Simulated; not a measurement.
## Two runs on WN2

System: WN2 (P6₃/mmc, 6 atoms in the cell).
Method of the first run: DFT, PBE, plane waves, PAW, no spin polarisation.

The structure derives from a Materials Project entry. The geometry comes from this level: r2SCAN (a point of a series of strains). Text and figures count atoms from 1; the logs count them from 0 in places.

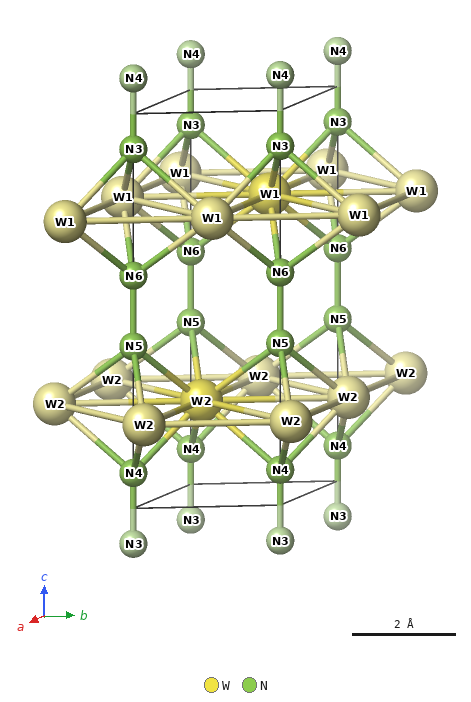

Fig. 1: The structure as given in the input (ball-and-stick view of the cell of the calculation, seen slightly off an axis; neighbours outside the cell are drawn fainter; atoms are numbered from 1 in the order of the input). An atom can appear more than once, as a periodic image.

## Input file, the first run
```yaml
crystal:
  lattice:
    - [2.8766051959, 0.0, 0.0]
    - [-1.4383025979, 2.4912131763, 0.0]
    - [0.0, 0.0, 7.7900926027]
  atoms:
    - { symbol: W, position: [0.3333333333, 0.6666666667, 0.75] }
    - { symbol: W, position: [0.6666666667, 0.3333333333, 0.25] }
    - { symbol: "N", position: [0.0, 0.0, 0.9102707226] }
    - { symbol: "N", position: [0.0, 0.0, 0.0897292774] }
    - { symbol: "N", position: [0.0, 0.0, 0.4102707226] }
    - { symbol: "N", position: [0.0, 0.0, 0.5897292774] }
kpoints:
  mp_grid: { grid: [12, 12, 4] }
  band_path:
    path:
      - [0.0, 0.0, 0.0]
      - [0.5, 0.0, 0.0]
      - [0.3333333333, 0.3333333333, 0.0]
      - [0.0, 0.0, 0.5]
      - [0.5, 0.0, 0.5]
      - [0.3333333333, 0.3333333333, 0.5]
      - [0.265625, 0.265625, 0.0]
    npoints: 1
hamiltonian:
  xc: pbe
scf:
  occupations: { method: fermi_dirac, width: 0.02 }
  n_extra_bands: 5
output:
  forces: true
  stress: true
  eigenvalues: true
```

Launched with:
```bash
dft run input.yaml --threads 4 --pin off --max-ram 4608MiB --backend cpu --events-out ev --progress --plain --runs-dir out
```

Hardware: 4 threads of Arm Neoverse V1, 24 GiB of memory available, shared host.

## Output, shortened to warnings, some set-up lines, iterations and results (the first run)
```
Basis set: ecut = 420 eV, 1107 PW (Γ), exchange–correlation on 40×40×108 points (8 copies of the dense FFT grid, shifted against one another)
Symmetry: 24 space group operations
k-points: 57 of 576
Initial density: superposition of atomic densities (neutral atoms: chi_scale 0, normalization atom), corrected by the library's trained network
[...]
SCF iter   1: F=—  HF=-22307.139609 eV  |F-HF|=—  |Δ(HF+E_count)|=         —  Δρ=1.39e-2  dr2=8.42e-2  ethr=1.77e-3  ⟨swp⟩=6.0  Hψ=7408  notcnv=0
SCF iter   2: F=—  HF=-22307.130655 eV  |F-HF|=—  |Δ(HF+E_count)|=   8.95e-3  Δρ=6.51e-3  dr2=1.34e-2  ethr=1.75e-4  ⟨swp⟩=2.0  Hψ=2355  notcnv=0  defer=57
SCF iter   3: F=—  HF=-22307.130144 eV  |F-HF|=—  |Δ(HF+E_count)|=   5.10e-4  Δρ=2.81e-3  dr2=3.48e-3  ethr=2.80e-5  ⟨swp⟩=2.3  Hψ=2535  notcnv=0  defer=57
SCF iter   4: F=—  HF=-22307.129926 eV  |F-HF|=—  |Δ(HF+E_count)|=   2.18e-4  Δρ=4.93e-4  dr2=9.44e-5  ethr=7.25e-6  ⟨swp⟩=2.2  Hψ=2338  notcnv=0  defer=57
SCF iter   5: F=—  HF=-22307.129956 eV  |F-HF|=—  |Δ(HF+E_count)|=   2.97e-5  Δρ=8.88e-5  dr2=3.69e-6  ethr=1.97e-7  ⟨swp⟩=2.0  Hψ=2496  notcnv=0  defer=57
SCF iter   6: F=-22307.129959 eV  HF=-22307.129959 eV  |F-HF|=3.75e-8  |Δ(HF+E_count)|=   3.42e-6  Δρ=1.37e-5  dr2=8.28e-8  ethr=2.08e-10  ⟨swp⟩=9.0  Hψ=8911  notcnv=0
SCF 1 converged in 6 iterations: F = -22307.129959 eV  dr2 = 8.28e-8
NSCF: frozen V_eff on 7 k-points
SCF converged after 6 iterations
Free energy (F): -22307.129959 eV
Harris-Foulkes:  -22307.129959 eV  (|F-HF|=3.75e-8)
Internal energy: -22307.129959 eV  (E = F + TS)
E sigma→0 (E₀):  -22307.129959 eV
Fermi energy:    18.751295 eV
--- Per-component energies (eV) ---
  E_band       = -147.945951
  E_kinetic    = 1437.718200
  E_local      = -2072.061441  (includes V_loc(G=0)·N_el)
  E_nonlocal   = 180.616989
  E_hartree    = 709.474026
  E_xc         = -776.469471
  E_vxc        = -786.234416  (∫ρ·V_xc dr)
  E_paw        = -17634.410431  (= ΣΔE_a)
  E_vpaw       = -326.924944  (= ΣTr[D̂ρ^β])
  E_aug_tail   = 0.000249  (compensation charges beyond the density's cutoff)
  E_ewald      = -4151.998079
  E_smearing   = -0.000000  (= −TS)
  E_closure    = -0.000000  (closes the sum)
  Σ components = -22307.129959   (vs F -22307.129959, Δ=0.00e0)
--- Forces (eV/Å), atoms counted from 1 ---
  atom   1  W     -0.00000000    -0.00000000     0.00000000
  atom   2  W      0.00000000     0.00000000    -0.00000000
  atom   3  N     -0.00000000    -0.00000000     0.13047309
  atom   4  N      0.00000000     0.00000000    -0.13047309
  atom   5  N      0.00000000     0.00000000     0.13047309
  atom   6  N     -0.00000000    -0.00000000    -0.13047309
  max |Σ_I F_I| component: 3.15e-16 eV/Å
--- Stress (GPa, compression-positive) ---
       15.458679      -0.000000      -0.000000
        0.000000      15.458679       0.000000
       -0.000000       0.000000       7.287636
  P = ⅓ Tr σ = 12.7350 GPa (127.350 kbar)
```

The input of the second run differs as follows (lines with − go, lines with + come):
```diff
-  xc: pbe
+  xc: r2scan
-  occupations: { method: fermi_dirac, width: 0.02 }
+  occupations: { method: fixed }
```

How does the second run compare with the first run?

The total energies belong to different methods, so their difference says nothing on which is more stable or more accurate. The gap on the mesh goes from 1.25 to 1.39 eV. The pressure goes from 12.73 to 6.86 GPa. The largest force goes from 0.130 to 0.004 eV/Å. The functional changes from PBE to r2SCAN. The SCF takes 7 iterations against 6. The default cutoff goes from 420 to 500 eV with the change. The plane waves at Γ go from 1107 to 1385. On the same kind of shared host the second run took about 2.2 times as long.

## Output, shortened to warnings, some set-up lines, iterations and results (the second run)
```
Basis set: ecut = 500 eV, 1385 PW (Γ), exchange–correlation on 96×96×240 points (64 copies of the dense FFT grid, shifted against one another)
Symmetry: 24 space group operations
k-points: 57 of 576
Initial density: superposition of atomic densities (neutral atoms: chi_scale 0, normalization atom), corrected by the library's trained network
[...]
SCF iter   1: F=—  HF=-22335.753432 eV  |F-HF|=—  |Δ(HF+E_count)|=         —  Δρ=1.63e-2  dr2=8.75e-2  dr2_τ=6.25e-1  ethr=1.77e-3  ⟨swp⟩=5.0  Hψ=6632  notcnv=0  defer=149
SCF iter   2: F=—  HF=-22335.973878 eV  |F-HF|=—  |Δ(HF+E_count)|=   2.20e-1  Δρ=9.00e-3  dr2=2.45e-2  dr2_τ=4.59e-3  ethr=1.82e-4  ⟨swp⟩=2.1  Hψ=3039  notcnv=0  defer=161
SCF iter   3: F=—  HF=-22335.977913 eV  |F-HF|=—  |Δ(HF+E_count)|=   4.03e-3  Δρ=4.99e-3  dr2=6.82e-3  dr2_τ=6.66e-4  ethr=5.10e-5  ⟨swp⟩=2.7  Hψ=2478  notcnv=0  defer=169
SCF iter   4: F=—  HF=-22335.980058 eV  |F-HF|=—  |Δ(HF+E_count)|=   2.15e-3  Δρ=7.16e-4  dr2=2.58e-4  dr2_τ=1.79e-5  ethr=1.42e-5  ⟨swp⟩=2.0  Hψ=2510  notcnv=0  defer=169
SCF iter   5: F=—  HF=-22335.980078 eV  |F-HF|=—  |Δ(HF+E_count)|=   1.93e-5  Δρ=1.04e-4  dr2=5.72e-6  dr2_τ=5.28e-7  ethr=5.37e-7  ⟨swp⟩=2.0  Hψ=2351  notcnv=0  defer=158
SCF iter   6: F=—  HF=-22335.980078 eV  |F-HF|=—  |Δ(HF+E_count)|=   3.38e-7  Δρ=1.64e-5  dr2=9.77e-8  dr2_τ=3.00e-8  ethr=2.08e-10  ⟨swp⟩=10.8  Hψ=9959  notcnv=0
SCF iter   7: F=-22335.980078 eV  HF=-22335.980078 eV  |F-HF|=1.59e-9  |Δ(HF+E_count)|=   3.72e-8  Δρ=2.46e-6  dr2=2.00e-9  dr2_τ=4.36e-10  ethr=2.04e-10  ⟨swp⟩=3.0  Hψ=6067  …
SCF 1 converged in 7 iterations: F = -22335.980078 eV  dr2 = 2.00e-9
NSCF: frozen V_eff on 7 k-points
SCF converged after 7 iterations
Free energy (F): -22335.980078 eV
Harris-Foulkes:  -22335.980078 eV  (|F-HF|=1.59e-9)
Internal energy: -22335.980078 eV  (E = F + TS)
E sigma→0 (E₀):  -22335.980078 eV
Fermi energy:    17.951820 eV
--- Per-component energies (eV) ---
  E_band       = -190.974850
  E_kinetic    = 1440.094908
  E_local      = -2073.098626  (includes V_loc(G=0)·N_el)
  E_nonlocal   = 180.302620
  E_hartree    = 710.570571
  E_xc         = -738.626427
  E_vxc        = -860.613066  (∫ρ·V_xc dr)
  E_paw        = -17701.930889  (= ΣΔE_a)
  E_vpaw       = -345.065574  (= ΣTr[D̂ρ^β])
  E_aug_tail   = -0.000000  (compensation charges beyond the density's cutoff)
  E_vtau       = 46.264252  (kinetic-family band-sum trace: ∫τ·v_τ [+ j·A + Jᵃ·Aᵃ] dr)
  E_ewald      = -4151.998079
  E_core_change = -1.294156  (= ΣΔE_core)
  E_smearing   = -0.000000  (= −TS)
  E_closure    = 0.000000  (closes the sum)
  Σ components = -22335.980078   (vs F -22335.980078, Δ=0.00e0)
--- Forces (eV/Å), atoms counted from 1 ---
  atom   1  W     -0.00000000    -0.00000000     0.00000000
  atom   2  W      0.00000000    -0.00000000    -0.00000000
  atom   3  N     -0.00000000    -0.00000000    -0.00432438
  atom   4  N      0.00000000     0.00000000     0.00432438
  atom   5  N      0.00000000     0.00000000    -0.00432438
  atom   6  N     -0.00000000    -0.00000000     0.00432438
  max |Σ_I F_I| component: 1.76e-16 eV/Å
--- Stress (GPa, compression-positive) ---
       10.299810       0.000000      -0.000000
        0.000000      10.299810       0.000000
       -0.000000       0.000000      -0.015327
  P = ⅓ Tr σ = 6.8614 GPa (68.614 kbar)
```

## The two runs side by side

| quantity | the first run | the second run |
| --- | --- | --- |
| outcome | converged | converged |
| free energy per atom (eV) | −3717.8550 | −3722.6633 |
| gap on the mesh (eV) | 1.25 | 1.39 |
| pressure (GPa) | 12.73 | 6.86 |
| largest force (eV/Å) | 0.130 | 0.004 |
| SCF iterations | 6 | 7 |
| irreducible k-points | 57 | 57 |
| plane waves at Γ | 1107 | 1385 |
| wall time (shared host) | 2.2 s | 4.8 s |

For both runs: Spin–orbit coupling is left out, which matters for W.
